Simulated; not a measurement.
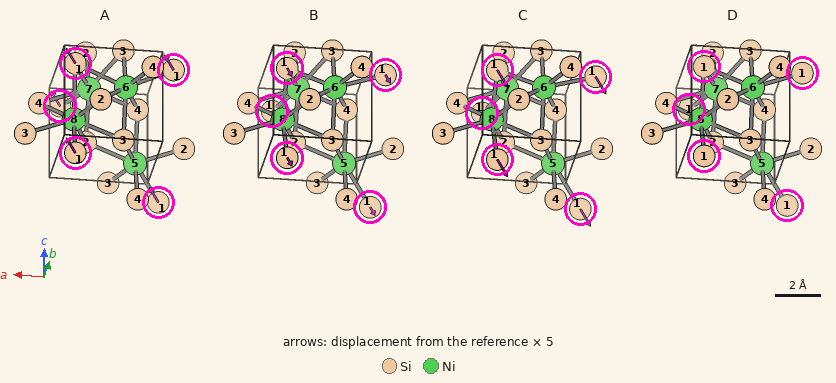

Energy scan for crystalline SiNi (P2_13), in which Si1 (one in each cell of 8 atoms) is moved towards the nearest copy of atom 5 (Ni) at 2.341 Å, all else fixed. A ball-and-stick model of the cell of the calculation, seen from a free direction. The ringed atoms are those of the scanned coordinate. Purple arrows: displacements from the reference.

Theory: DFT PBEsol, scalar-relativistic, plane waves, PAW. Settings: plane-wave cutoff 420 eV; k-point mesh 10 × 10 × 10; occupations gaussian; smearing width 0.15 eV; no spin polarisation. Energies (free energies at the smearing named) are counted from the relaxed crystal.

Order these geometries by energy, lowest first.

Lowest first: D (the displacement 0.00 Å, 0.0 meV/cell), B (the displacement −0.10 Å, 59.6 meV/cell), A (the displacement 0.175 Å, 194.7 meV/cell), C (the displacement −0.20 Å, 238.0 meV/cell). Over the whole scan: the lowest computed point lies at the displacement 0.00 Å (0.0 meV/cell). At the ends of the scan the energy is 238.0 meV/cell (−0.20 Å) and 256.9 meV/cell (0.20 Å). The curvature at zero is about 12 eV/Å². The well is nearly symmetric. At the highest point the shortest interatomic distance is 2.14 Å, against 2.34 Å in the reference. The distortion takes the space group from P2_13 to R3.

Limits of the set-up: an element that often carries a moment was run without spin polarisation.

Timing: 10 of the runs behind this (PBEsol single point; inputs of 8 atoms) took 14 to 42 s of wall time each (median 32 s), on 2 threads of Intel Xeon Platinum 8259CL (Skylake/Cascade Lake) or virtual AMD Turin (Zen 5). Launch command: `dft run input.yaml --threads 2 --pin off --max-ram 5120MiB --backend cpu --events-out ev --progress --plain --runs-dir out`. The hosts were shared, so the times are rough. The program was a development build.
